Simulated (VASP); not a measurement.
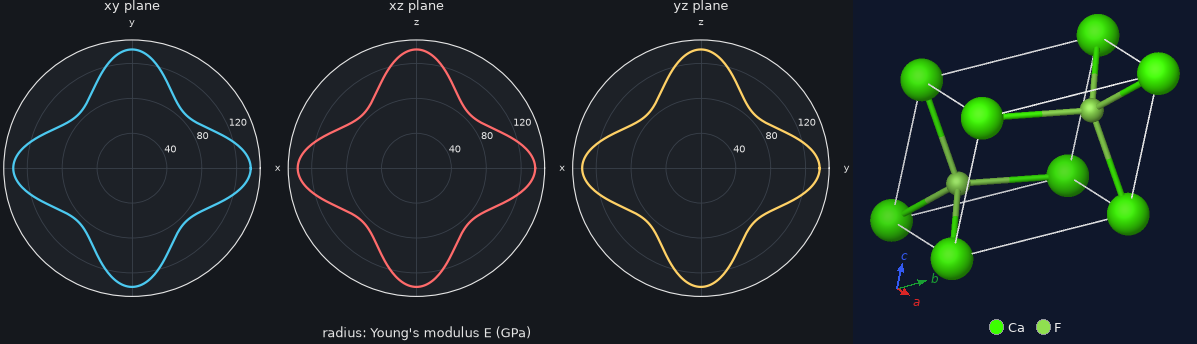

Plotted: Young's modulus as a function of direction in the xy, xz and yz planes for CaF₂, space group Fm-3m (No. 225). The cell is drawn beside the plot.

Starting cell:
```xyz
3
Lattice="0.0000 2.7572 2.7572 2.7572 0.0000 2.7572 2.7572 2.7572 0.0000" Properties=species:S:1:pos:R:3 pbc="T T T"
Ca    5.5145    2.7572    2.7572
F     4.1359    4.1359    4.1359
F     1.3786    1.3786    1.3786
```

Method: plane-wave DFT, no spin polarisation; elastic constants in Voigt order on the axes of the given cell (VASP 6.6.1). Level: PBE.

k mesh 6×6×6; occupations Gaussian; smearing width 0.02 eV; potentials VASP PAW PBE potentials, recommended; wave cutoff 600 eV; read at relaxed cell.

The cell shown is the relaxed one, at which the result was read.

> Between which limits does E lie over all directions?

Over all directions E runs from 78 to 136 GPa, a ratio of 1.75.

> What is E along the Cartesian axes and along their diagonal?

E is 136 GPa along x, y and z alike, and 78 GPa along the body diagonal x + y + z.

The PBE elastic-constant run behind this (3 atoms in its input) needed 5.5 min of wall time on one MPI rank of Intel Xeon Platinum 8259CL (Skylake/Cascade Lake). The command was `mpirun -np 1 vasp_std > vasp.out`. The host was shared with other jobs.
